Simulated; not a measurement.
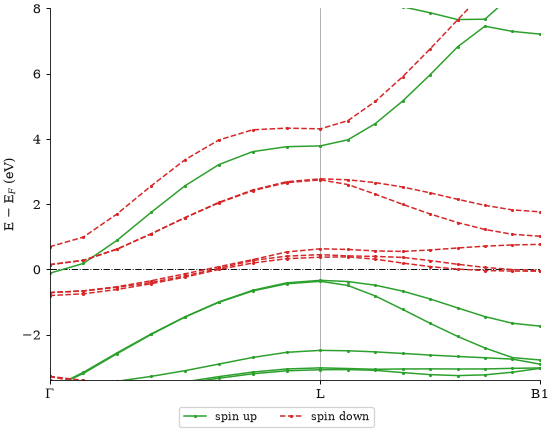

Band structure. Energies are counted from the Fermi level.

### Which system does the plot belong to?
A. MnAu, space group P4/mmm, 2 atoms in the cell (a = 3.189 Å, c = 3.310 Å (tetragonal axes)); PBEsol
B. FeO, space group R-3m, 2 atoms in the primitive cell (a = 3.038 Å, c = 7.559 Å (hexagonal axes)); PBEsol
C. hcp Ti, space group P6_3/mmc, 2 atoms in the cell (a = 2.950 Å, c = 4.680 Å (hexagonal axes)); PBEsol

B. A metal: 1 spin-up and 3 spin-down bands cross the Fermi level along this path. At L the nearest levels lie 0.33 eV below and 0.38 eV above the Fermi level.

Method: PBEsol, all-electron LAPW, collinear spin, ferromagnetic start, no spin-orbit coupling, 11×11×11 k mesh, Fermi-Dirac smearing of 0.05 eV.

The run ends ferromagnetic, with 4.00 μB a cell. A cell with one magnetic atom can't hold antiferromagnetic order, which such compounds often take. Semilocal functionals often make such compounds metallic where correlation or magnetic order opens a gap, which also shifts bond lengths. The cell is at −9 GPa in this functional. Bands are joined in order of energy, so crossings between the computed points show as kinks or gaps. In reduced coordinates of the cell that was run, L is (0.5, 0, 0) and B1 is (0.5, 0.247, −0.247).

Run times: 3 timed runs behind this (inputs of 2 atoms) took 7.1 to 40 s of wall time each, on 1 to 2 threads of Arm Neoverse V1. Launch command of the longest: `dft run input.yaml --threads 2 --pin off --max-ram 6144MiB --backend cpu --events-out ev --progress --plain --runs-dir out`. The hosts were shared with other jobs. The program was a development build.
